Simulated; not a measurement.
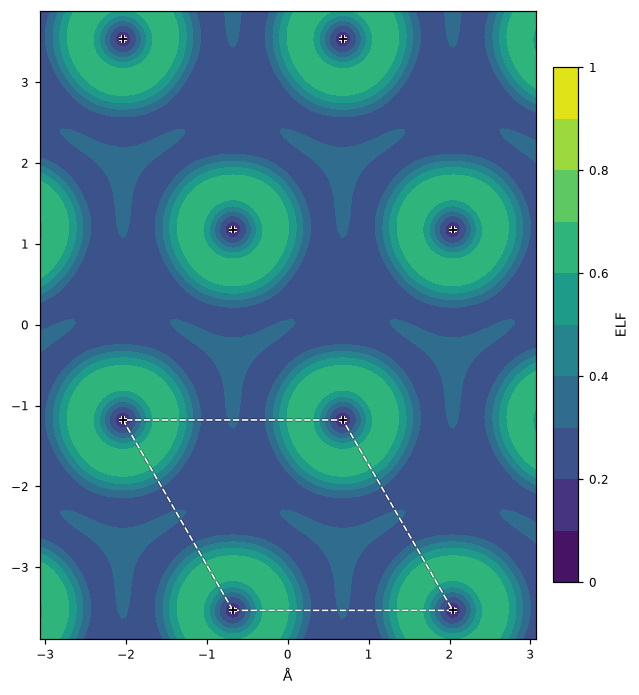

The electron localisation function on a plane through atoms (crosses mark nuclei in the plane).

All numbers below come from an electronic-structure code, DFT PBE, scalar-relativistic, plane waves, PAW.

Candidates:
A. Na15FeCl16 (cell charge +1, with a compensating background) (cell with a defect), a = 9.86 Å, b = 9.86 Å, c = 9.86 Å, α = 109.47°, β = 109.47°, γ = 109.47°. Spin-polarised.
B. Rb16IBr15 (cell with a defect), a = 12.15 Å, b = 12.15 Å, c = 12.15 Å, α = 109.47°, β = 109.47°, γ = 109.47°. 
C. Ru, a = 2.72 Å, b = 2.72 Å, c = 4.30 Å, α = 90.00°, β = 90.00°, γ = 120.00°. Space group P6₃/mmc; computed without spin polarisation.

> Which system is this?

Candidate C: Ru on the (001) plane of the conventional cell, which holds Ru. Ru–Ru (2.72 Å): the ELF is about 0.30 at the midpoint.

Time and hardware: 3 timed runs behind this (inputs of 2 to 32 atoms) took 4.9 to 55 s of wall time each, on 4 threads of Arm Neoverse V2 or Intel Xeon Platinum 8488C (Sapphire Rapids). The hosts were shared with other jobs. The program was a development build.
